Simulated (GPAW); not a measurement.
# Bi2Te2Se (R-3m) in GPAW: reference runs

Reference runs on Bi2Te2Se: the cell as given.

Everything below comes from runs of GPAW 26.7.0. Logs are shortened: lines on timing, memory, paths and dates and some standing lists are left out, and cuts for length are marked. The log counts tension as positive stress, the text compression.

### 1 Starting point

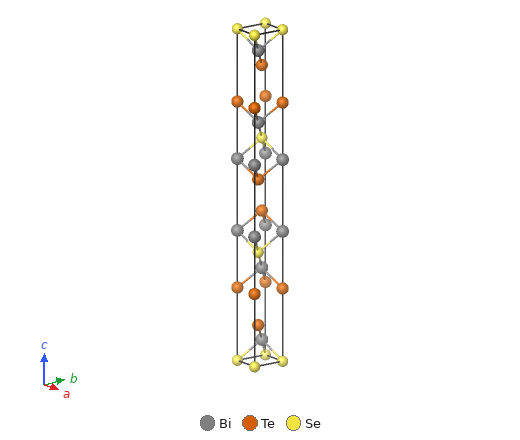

The structure, seen slightly off an axis (bismuth grey, tellurium orange, selenium yellow).

The cell is a database's computed one.

### 2 Single point, PBE

Input file run.py:

```python
from ase import Atoms
from ase.dft.bandgap import bandgap
from ase.io import write
from ase.units import Bohr, GPa
from gpaw import GPAW, PW
from gpaw.elf import elf_from_dft_calculation

atoms = Atoms(['Bi', 'Bi', 'Te', 'Te', 'Se'],
              cell=[[2.1609687617, 1.2476358963, 10.5855712543],
                    [-2.1609687617, 1.2476358963, 10.5855712543],
                    [0.0, -2.4952717926, 10.5855712543]],
              scaled_positions=[[0.39172124, 0.39172124, 0.39172124],
                                [0.60827876, 0.60827876, 0.60827876],
                                [0.78040487, 0.78040487, 0.78040487],
                                [0.21959513, 0.21959513, 0.21959513],
                                [0.0, 0.0, 0.0]],
              pbc=True)

calc = GPAW(mode=PW(600),
            xc='PBE',
            kpts={'size': (7, 7, 7), 'gamma': True},
            occupations={'name': 'fermi-dirac', 'width': 0.05},
            nbands=39,
            convergence={'density': 1e-05, 'energy': 1e-05},
            maxiter=150,
            txt='gpaw.txt')
atoms.calc = calc
energy = atoms.get_potential_energy()
forces = atoms.get_forces()
stress = atoms.get_stress()
calc.write('gs.gpw')
write('result.traj', atoms)
print(f'Energy: {energy:.6f} eV')
print('Forces (eV/A):')
print(forces.round(4))
print('Stress (GPa):', (stress / GPa).round(3))
print('Fermi level:', round(calc.get_fermi_level(), 4), 'eV')
print(f'Gap: {bandgap(calc)[0]:.4f} eV, direct: {bandgap(calc, direct=True)[0]:.4f} eV')

# fields on the real-space grid
write('density.cube', atoms, data=calc.get_pseudo_density() * Bohr**3)
write('potential.cube', atoms, data=calc.get_electrostatic_potential())
write('elf.cube', atoms, data=elf_from_dft_calculation(calc).data)
```

Potentials or basis: GPAW PAW data sets (gpaw-data 1.2.1), pw.

Run with:

```sh
OMP_NUM_THREADS=1 python run.py
```

gpaw.txt:

```text
__  _  _
 | _ |_)|_||  |
 |__||  | ||/\| - 26.7.0

Input parameters:
  mode=PW(ecut=600.0),
  convergence={'density': 1e-05, 'energy': 1e-05},
  kpts=MonkhorstPack(size=(7, 7, 7), gamma=True),
  maxiter=150,
  nbands=39,
  occupations=Occupations(name='fermi-dirac', width=0.05),
  xc=XC(name='PBE')

Diagonalizing LCAO Hamiltonian
Converting LCAO to pw mode

       Te

       Bi

       Bi

       Te

       Se

Atoms  # Å, Bohr magnetons
|   | symbol |        x |         y |         z |    initial magnetic moments |
|---|--------|----------|-----------|-----------|-----------------------------|
| 0 |     Bi | 0.000000 |  0.000000 | 12.439779 | ( 0.0000,  0.0000,  0.0000) |
| 1 |     Bi | 0.000000 |  0.000000 | 19.316934 | ( 0.0000,  0.0000,  0.0000) |
| 2 |     Te | 0.000000 | -0.000000 | 24.783094 | ( 0.0000,  0.0000,  0.0000) |
| 3 |     Te | 0.000000 | -0.000000 |  6.973620 | ( 0.0000,  0.0000,  0.0000) |
| 4 |     Se | 0.000000 |  0.000000 |  0.000000 | ( 0.0000,  0.0000,  0.0000) |

Unit cell  # Å
| periodic |         x |         y |         z |   lengths |    angles |
|----------|-----------|-----------|-----------|-----------|-----------|
|      yes |  2.160969 |  1.247636 | 10.585571 | 10.875693 | 22.921560 |
|      yes | -2.160969 |  1.247636 | 10.585571 | 10.875693 | 22.921560 |
|      yes |  0.000000 | -2.495272 | 10.585571 | 10.875693 | 22.921560 |

Number of symmetries: 12
Symmetry operations  # r_c * U_cc + t_c -> r_c
|    | kind |            matrix            |
|----|------|------------------------------|
|  0 |  E   |  1, 0, 0,  0, 1, 0,  0, 0, 1 |
|  1 |  σ   |  1, 0, 0,  0, 0, 1,  0, 1, 0 |
|  2 |  σ   |  0, 1, 0,  1, 0, 0,  0, 0, 1 |
|  3 |  C3  |  0, 1, 0,  0, 0, 1,  1, 0, 0 |
|  4 |  C3  |  0, 0, 1,  1, 0, 0,  0, 1, 0 |
|  5 |  σ   |  0, 0, 1,  0, 1, 0,  1, 0, 0 |
|  6 |  C2  |  0, 0,-1,  0,-1, 0, -1, 0, 0 |
|  7 |  S6  |  0, 0,-1, -1, 0, 0,  0,-1, 0 |
|  8 |  S6  |  0,-1, 0,  0, 0,-1, -1, 0, 0 |
|  9 |  C2  |  0,-1, 0, -1, 0, 0,  0, 0,-1 |
| 10 |  C2  | -1, 0, 0,  0, 0,-1,  0,-1, 0 |
| 11 |  i   | -1, 0, 0,  0,-1, 0,  0, 0,-1 |

BZ-sampling:
  Number of BZ points: 343
  Number of IBZ points: 44

  Monkhorst-Pack size: [7, 7, 7]
  Monkhorst-Pack shift: [0, 0, 0]

K-points  # in reciprocal-cell coordinates
|     |                                coordinates |     weight |
|-----|--------------------------------------------|------------|
|   0 | (  0.00000000,   0.00000000,   0.00000000) | 0.00291545 |
|   1 | (  0.14285714,   0.00000000,  -0.14285714) | 0.01749271 |
|   2 | (  0.14285714,   0.00000000,   0.00000000) | 0.01749271 |
|   3 | (  0.14285714,   0.14285714,  -0.14285714) | 0.01749271 |
|   4 | (  0.14285714,   0.14285714,   0.00000000) | 0.01749271 |
|   5 | (  0.14285714,   0.14285714,   0.14285714) | 0.00583090 |
|   6 | (  0.28571429,  -0.14285714,  -0.14285714) | 0.01749271 |
|   7 | (  0.28571429,   0.00000000,  -0.28571429) | 0.01749271 |
|   8 | (  0.28571429,   0.00000000,  -0.14285714) | 0.03498542 |
|   9 | (  0.28571429,   0.00000000,   0.00000000) | 0.01749271 |
| ... |                                            |            |
|  43 | (  0.42857143,   0.42857143,   0.42857143) | 0.00583090 |

Plane wave coefficients: 5751
Cutoff: 600.0 eV

Spin-components: 1 (collinear spins)
Bands:           39
Projectors:      27
Spin-degeneracy: 2
Datatype:        complex128

Parallelization:
  kpt:    1
  domain: 1
  band:   1

Density:
  Valence electrons: 48.0
  Components: 1
  Grid points: [63 63 63]
  Charge: 0.0  # |e|

Potential:
  Grid points: [63 63 63]

species:
  Bi:
    name:    Bismuth
    Z:       83.0
    valence: 15
    core:    68
    charge:  0.0  # [|e|]
    compensation charges:
      type: gauss
      rc: 0.38  # [Å]
      lmax: 2
    cutoffs:
      filter: 2.23  # [Å]
      core: 2.33  # [Å]
    projectors
    | kind |    occ | energy [eV] | rcut [Å] |
    |------|--------|-------------|----------|
    |   6s |  2.000 |     -14.385 |    1.286 |
    |   6p |  3.000 |      -4.580 |    1.275 |
    |   5d | 10.000 |     -27.119 |    1.349 |
    |    s |        |      12.827 |    1.286 |
    |    p |        |      22.631 |    1.275 |
    |    d |        |       0.093 |    1.349 |

    Using partial waves for Bi as LCAO basis

  Te:
    name:    Tellurium
    Z:       52.0
    valence: 6
    core:    46
    charge:  0.0  # [|e|]
    compensation charges:
      type: gauss
      rc: 0.36  # [Å]
      lmax: 2
    cutoffs:
      filter: 2.09  # [Å]
      core: 3.17  # [Å]
    projectors
    | kind |    occ | energy [eV] | rcut [Å] |
    |------|--------|-------------|----------|
    |   5s |  2.000 |     -15.089 |    1.180 |
    |   5p |  4.000 |      -5.955 |    1.196 |
    |    s |        |      12.123 |    1.180 |
    |    p |        |      21.256 |    1.196 |
    |    d |        |       0.000 |    1.238 |

    Using partial waves for Te as LCAO basis

  Se:
    name:    Selenium
    Z:       34.0
    valence: 6
    core:    28
    charge:  0.0  # [|e|]
    compensation charges:
      type: gauss
      rc: 0.27  # [Å]
      lmax: 2
    cutoffs:
      filter: 1.77  # [Å]
      core: 2.67  # [Å]
    projectors
    | kind |    occ | energy [eV] | rcut [Å] |
    |------|--------|-------------|----------|
    |   4s |  2.000 |     -17.277 |    0.847 |
    |   4p |  4.000 |      -6.512 |    1.005 |
    |    s |        |       9.935 |    0.847 |
    |    p |        |      20.699 |    1.005 |
    |    d |        |       0.000 |    0.847 |

    Using partial waves for Se as LCAO basis

Reference energy: -1605381.664903  # eV

eigensolver:
  PPCG
  Converge bands: occupied
  niter=2

density mixing:
  MSR1-Mixer
  Pratt-step length: 0.05
  Maximum mixing coefficient: 0.75
  Old densities: 10
  SVD Regularization: 0.005
  Good broyden scale: 1.0
  Trust region scale: 1.0
  Backstep threshold: 4.0
  History deletion threshold: 6.0
  Fourier metric: weight=20.0, sigma=0.015

occupation numbers:
  Fermi-Dirac:
    width: 0.0500  # eV

poisson solver:
  ecut: 4800.0  # eV

xc functional:
  name: PBE with 2 nearest neighbor stencil

convergence criteria:
- Maximum integral of absolute [dens]ity change: 1e-05 electrons / valence electron
- Maximum [total energy] change in last 3 cyles: 1e-05 eV / valence electron
- Maximum integral of absolute [eigenst]ate change: 4e-08 eV^2 / valence electron
maximum number of iterations: 150

SCF iterations
|iter     | |      energy | eigst |  dens |
|---------|-|-------------|-------|-------|
|iter:   1| |  -21.078093 | +0.05 |       |
|iter:   2| |  -21.038405 | -1.93 | -1.25 |
|iter:   3| |  -20.956792 | -2.42 | -1.31 |
|iter:   4| |  -20.768599 | -2.98 | -1.50 |
|iter:   5| |  -20.750553 | -3.62 | -1.84 |
|iter:   6| |  -20.751515 | -4.17 | -2.27 |
|iter:   7| |  -20.751627 | -5.40 | -3.32 |
|iter:   8| |  -20.751660c| -5.77 | -3.71 |
|iter:   9| |  -20.751661c| -6.98 | -4.47 |
|iter:  10| |  -20.751661c| -7.78c| -4.81 |
|iter:  11| |  -20.751661c| -8.10c| -5.45c|

Converged in 11 steps
Energy contributions relative to reference atoms: (reference = -1605381.664903)

Energy contributions:
  Kinetic:          58.358207
  Coulomb:         -56.784002
  Zero:             -2.707421
  External:          0.000000
  Xc:              -19.618405
  Entropy:          -0.000078
  Spinorbit:         0.000000
  ----------------------------
  Free energy:     -20.751700
  Extrapolated:    -20.751661

dipole moment: (-0.000000, -0.000000, -116.901928)  # |e|*Ang

Fermi level: 5.152
Eigenvalues  # (at kpt = [0.000, 0.000, 0.000])
| band index |      eig [eV] | occ [0-2] |
|------------|---------------|-----------|
|          0 |       -18.134 |     2.000 |
|        ... |               |           |
|         16 |         3.172 |     2.000 |
|         17 |         3.172 |     2.000 |
|         18 |         3.215 |     2.000 |
|         19 |         3.867 |     2.000 |
|         20 |         3.867 |     2.000 |
|         21 |         4.263 |     2.000 |
[... 8 lines left out ...]
|         30 |        10.763 |     0.000 |
|         31 |        11.438 |     0.000 |
|        ... |               |           |
|         38 |        13.126 |     0.000 |

Gap: 0.445 eV
Transition (v -> c):
  (s=0, k=0, n=23, [0.00, 0.00, 0.00]) -> (s=0, k=0, n=24, [0.00, 0.00, 0.00])
No difference between direct/indirect transitions

Forces  # eV/Ang
|        x |        y |        z |
|----------|----------|----------|
|  0.00000 |  0.00000 | -0.04209 |  # Bi   0
| -0.00000 |  0.00000 |  0.04209 |  # Bi   1
|  0.00000 |  0.00000 |  0.12412 |  # Te   2
|  0.00000 | -0.00000 | -0.12412 |  # Te   3
|  0.00000 |  0.00000 |  0.00000 |  # Se   4

Stress tensor  # eV/Ang^3
|         x |         y |         z |
|-----------|-----------|-----------|
| -0.004761 | -0.000000 | -0.000000 |
| -0.000000 | -0.004761 |  0.000000 |
| -0.000000 |  0.000000 | -0.004460 |

# Writing to gs.gpw (mode='')
```

Run time: 15 min. Hardware: 1 thread of Arm Neoverse V1, shared host; peak memory 0.76 GiB.

What came out:

```yaml
Free_energy: -20.7517 eV
Pressure: 0.7 GPa
Largest_force: 0.124 eV/Å
Band_gap_on_the_k_mesh: 0.44 eV, direct
```

Forces on the atoms (eV/Å):
```
Bi   0.000  0.000 -0.042
Bi   0.000  0.000  0.042
Te   0.000  0.000  0.124
Te   0.000  0.000 -0.124
Se   0.000  0.000  0.000
```

Levels at points of the mesh, in eV from the valence-band top:
```tsv
k point	band 21	band 22	band 23	band 24	band 25	band 26	band 27	band 28
(0.00, 0.00, 0.00)	-1.05	-0.65	-0.65	0.00	0.44	1.37	1.37	2.19
```

The maps below are laid out on the conventional cell.

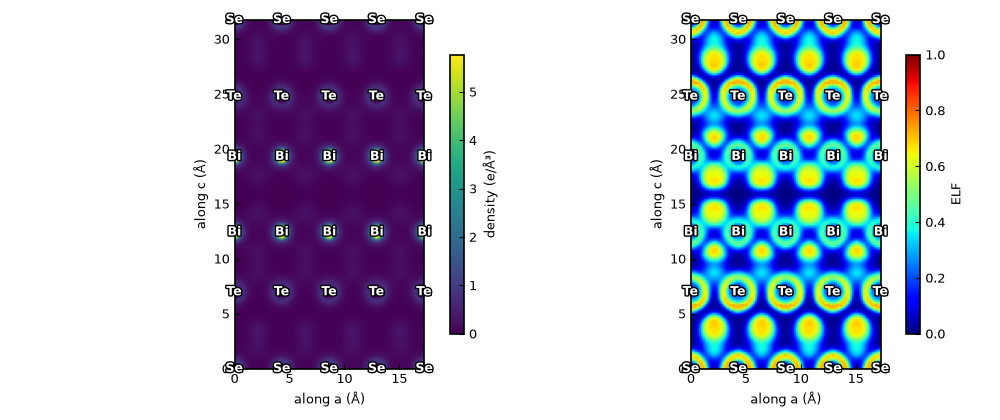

Density (left) and ELF (right) in the ac plane at y = 0.000 (fractional), which holds Bi and Te and Se. Only atoms in the plane are labelled; the density scale stops at 5.77 e/Å³. Both are smooth PAW fields of the valence electrons: close to the nuclei they are not physical.

ELF peaks at 0.75 beside Te, off the lines to its neighbours, 1.3 Å from Te; 0.74 in the shell around Se, 1.1 Å from Se; 0.73 on the Se–Bi line, 1.0 Å from Se.

Caveat: spin-orbit coupling is left out, which moves the levels of the heavy elements; an odd mesh through Γ misses points on the zone boundary, where band edges often lie; the program warned that so skewed a cell can give wrong results.
